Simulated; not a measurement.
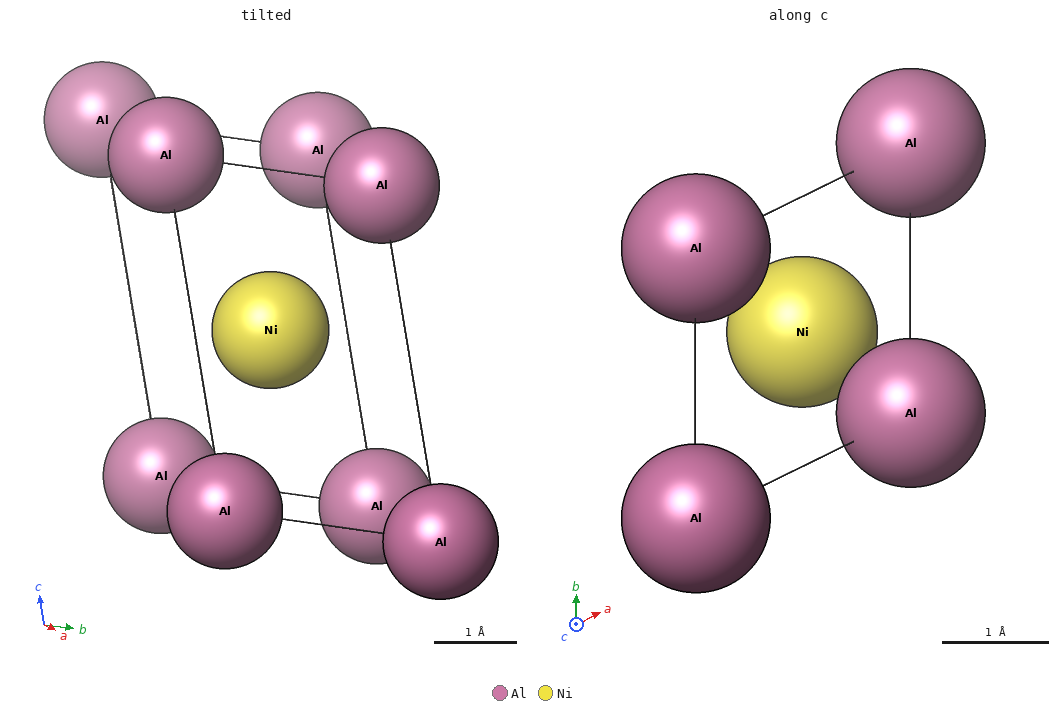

Crystal structure, spheres-only style, seen slightly off an axis and along the c axis. Atoms at the boundary of the simulation cell (the box) are drawn once for each face, edge or corner they touch.

The run was set up as follows:
```yaml
crystal:
  lattice:
    - [2.3256648924, -1.2427731077, -0.4228374901]
    - [2.3917534067, 1.3465306227, -0.155124494]
    - [-1.8646512189, 0.3502206323, 4.3061789639]
  atoms:
    - { symbol: Al, position: [0.0028494701, 0.0011804936, -0.0004122012] }
    - { symbol: Ni, position: [0.4971505299, 0.4988195064, 0.5004122012] }
basis:
  ecutwfc: 420
kpoints:
  mp_grid: { grid: [15, 15, 14] }
hamiltonian:
  xc: pbe
scf:
  occupations: { method: gaussian, width: 0.15 }
output:
  forces: true
  stress: true
  eigenvalues: true
```
Run as:
```sh
dft run input.yaml --threads 1 --pin off --max-ram 2560MiB --backend cpu --events-out ev --progress --plain --runs-dir out
```

Method used: DFT PBE, scalar-relativistic, plane waves, PAW. It ran with plane waves up to 420 eV, a 15×15×14 sampling of the Brillouin zone, Gaussian smearing of 0.15 eV, no spin polarisation (a spin-restricted run, not always the ground state).

Is it conducting or gapped at this level?

No gap: in this calculation bands cross the Fermi level.

How far is the cell from zero pressure?

The computed pressure is 4.5 GPa (compressed: it would expand). The stress isn't hydrostatic: its largest component is 8.9 GPa in size.

Starting structure: a structure listed in the Materials Project. The cell was then strained or its atoms displaced on purpose. It was run through an electronic-structure code as a DFT input.

At this level of theory the cell isn't at rest (compressed, at 5 GPa), so its distances can differ from those at equilibrium, the more so the softer the solid.

The PBE single point behind this (2 atoms in its input) took 37 s on one thread of Arm Neoverse V2, with a peak memory of 0.9 GiB. The host was shared, and the program was a development build.
